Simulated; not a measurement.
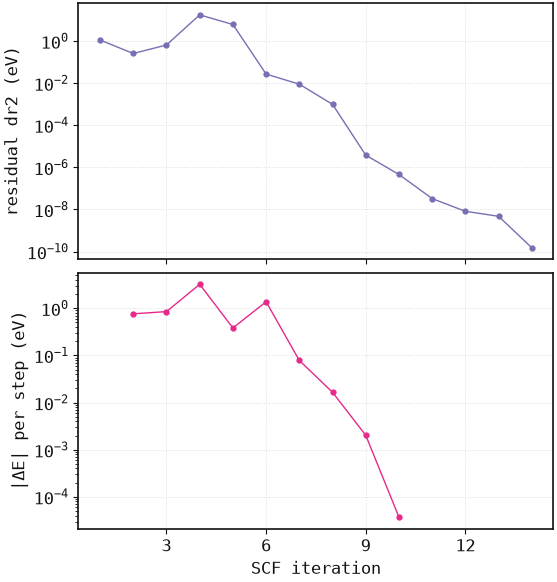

The plot shows the SCF iterations of a calculation: density residual dr2, step-to-step change of the Harris–Foulkes energy. Energy differences below 3 × 10⁻⁶ eV aren't drawn.

The run: AlCo (P4mm, 2 atoms in the cell; atom 2 (Co) moved by (+0.000, −0.100) Å along [1 1 0] and z), by DFT PBE, scalar-relativistic, plane waves, PAW; cutoff 420 eV, 16×16×16 k-mesh, Gaussian smearing of 0.15 eV, collinear spins.

### How did this run end?

It converged, after 14 iterations. The residual falls unevenly and jumps up by a factor of two or more twice on the way down, most sharply at step 4 (by a factor of about 25).

### Read the residual at the first and at the last step drawn.

It starts near 1 and ends near 2 × 10⁻¹⁰ eV.

Timing: the PBE single point behind this (2 atoms in its input) took 19 s of wall time on one thread of AMD EPYC 9R45 (Zen 5), with a peak memory of 0.59 GiB. The host was shared with other jobs. The program was a development build.
